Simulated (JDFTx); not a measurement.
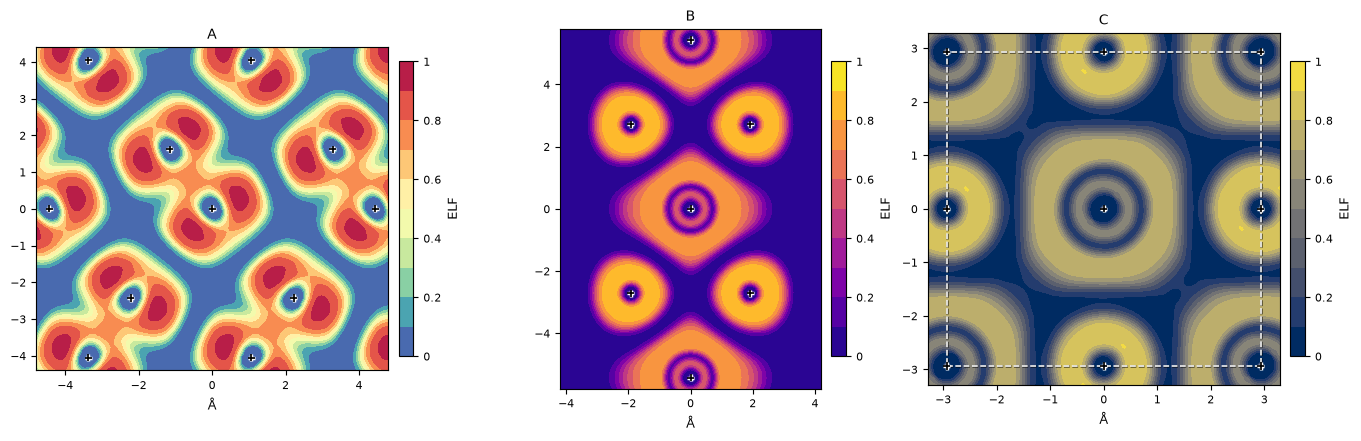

The electron localisation function of 3 systems, each on a plane through atoms (crosses mark nuclei in the plane).

The calculation used JDFTx, Kohn-Sham DFT of a periodic cell, PBEsol, PseudoDojo-SR-PBEsol-0.4.1-standard.

System 1: Cl, the (100) plane of the conventional cell. Space group Cmce; not relaxed (largest force 0.4 eV/Å).

```yaml
crystal:
  lattice:
    - [6.20499, 0.00000, 0.00000]
    - [0.00000, 4.43918, 0.00000]
    - [0.00000, 0.00000, 8.09904]
  atoms:
    - { symbol: Cl, position: [0.00000, 0.63000, 0.40000] }
    - { symbol: Cl, position: [0.50000, 0.13000, 0.40000] }
    - { symbol: Cl, position: [0.00000, 0.87000, 0.90000] }
    - { symbol: Cl, position: [0.50000, 0.37000, 0.90000] }
    - { symbol: Cl, position: [0.00000, 0.37000, 0.60000] }
    - { symbol: Cl, position: [0.50000, 0.87000, 0.60000] }
    - { symbol: Cl, position: [0.00000, 0.13000, 0.10000] }
    - { symbol: Cl, position: [0.50000, 0.63000, 0.10000] }
```

System 2: K2Se, the (101) plane of the conventional cell. Space group Fm-3m.

```
CELL_PARAMETERS angstrom
7.67600 0.00000 0.00000
0.00000 7.67600 0.00000
0.00000 0.00000 7.67600
ATOMIC_POSITIONS crystal
Se 0.00000 0.00000 0.00000
Se 0.50000 0.50000 0.00000
Se 0.50000 0.00000 0.50000
Se 0.00000 0.50000 0.50000
K 0.75000 0.25000 0.25000
K 0.25000 0.75000 0.25000
K 0.25000 0.25000 0.75000
K 0.75000 0.75000 0.75000
K 0.25000 0.25000 0.25000
K 0.75000 0.75000 0.25000
K 0.75000 0.25000 0.75000
K 0.25000 0.75000 0.75000
```

System 3: CaSe, the (010) plane of the conventional cell. Space group Fm-3m.

```
Se Ca
1.0
     5.87232    0.00000    0.00000
     0.00000    5.87232    0.00000
     0.00000    0.00000    5.87232
Se Ca
4 4
Direct
  0.50000 0.00000 0.00000
  0.00000 0.50000 0.00000
  0.00000 0.00000 0.50000
  0.50000 0.50000 0.50000
  0.00000 0.00000 0.00000
  0.50000 0.50000 0.00000
  0.50000 0.00000 0.50000
  0.00000 0.50000 0.50000
```

### Which map belongs to which system?

Panel A is system 1, Cl: the plane holds Cl. Cl–Cl (1.99 Å): the ELF peaks at about 0.75 between the atoms. Panel B is system 2, K2Se: the plane holds Se and K. K–Se (3.32 Å): the ELF is about 0.20 at the midpoint and 0.05 at its lowest between the atoms: an ionic contact with no shared pair. Panel C is system 3, CaSe: the plane holds Se and Ca. Ca–Se (2.94 Å): the ELF is about 0.35 at the midpoint: a largely ionic contact.

Wall-clock times: PBEsol equation of state (2 runs, 2 to 4 atoms), 80 s to 2.4 min each; PBEsol single point (3 atoms), 3.3 min. They ran on one thread of Intel Xeon 6975P-C (Granite Rapids). Launch command of the longest: `jdftx -c 1 -i K2Se.in -o K2Se.out`. This isn't a like-for-like benchmark. The hosts were shared, so the times are rough.
